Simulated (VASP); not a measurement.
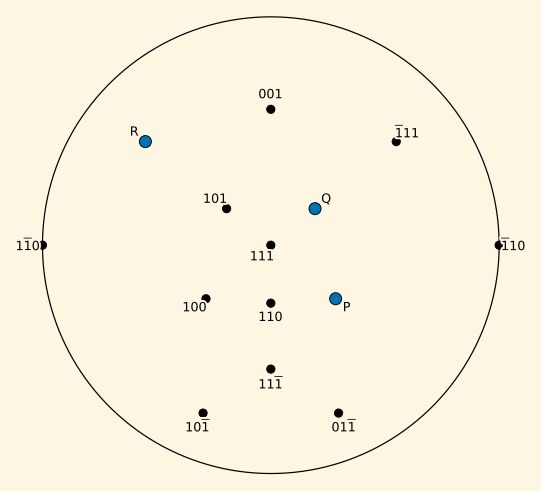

For CSO, a cell listed in the Materials Project, as set up for an electronic-structure calculation: stereographic projection of plane normals (upper hemisphere) centred on (1 1 1). Symmetry computed with spglib at a tolerance of 0.002 Å; standard conventional cell.

a = 6.588 Å, b = 6.588 Å, c = 6.071 Å, α = 90.00°, β = 90.00°, γ = 120.00°.

Question: Index the poles marked P, Q, R.

Answer: P is (0 1 0), in four indices (0 1 −1 0), 40.4° from the centre; Q is (0 1 1), in four indices (0 1 −1 1), 28.2° from the centre; R is (1 −1 1), in four indices (1 −1 0 1), 70.9° from the centre.

Question: What is the angle between the normals of (1 0 0) and (1 1 0), and what are their d_hkl = 1/|g|?

Answer: 30.0°; d = 5.705 Å and 3.294 Å.

Timing: the PBEsol single point behind this (3 atoms in its input) took 19 s (wall time) on one MPI rank of Intel Xeon Platinum 8559C (Emerald Rapids). Command: `mpirun -np 1 vasp_std > vasp.out`. The host was shared with other jobs.
